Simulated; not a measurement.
Start from this file.

```
Ta
1.0
     3.24785    0.00000    0.00000
     0.00000    3.24785    0.00000
     0.00000    0.00000    4.17559
Ta
2
Direct
  0.00000 0.00000 0.00000
  0.50000 0.50000 0.50000
```

Characterise the structure given above.

Answer. The element is tantalum. The structure has I4/mmm (No. 139) symmetry and a body-centred tetragonal lattice. The cell holds two atoms. Around each Ta lie twelve Ta in a cuboctahedral arrangement at 3.10 to 3.25 Å. The bonds build a three-dimensional framework.

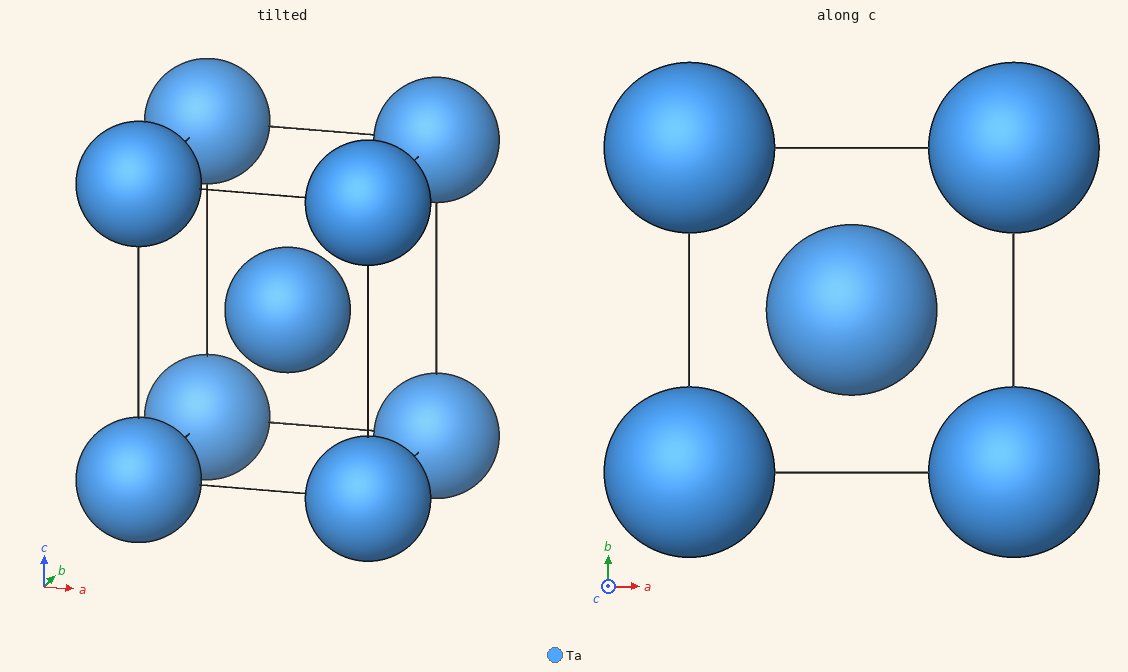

The figure gives a spheres-only picture of the atoms, viewed slightly off an axis and along the c axis. The conventional unit cell is drawn as a box. Colours: tantalum blue.

The structure was taken from a structure as deposited in the Crystallography Open Database. The cell was then strained or its atoms displaced on purpose. The program was used for an electronic-structure calculation on it.

At this level of theory the cell isn't at rest (stretched, at -28 GPa), so its distances can differ from those at equilibrium, the more so the softer the solid.

Cost: the PBEsol single point behind this took 16 s of wall time on one thread (processor not recorded). The program was a development build.
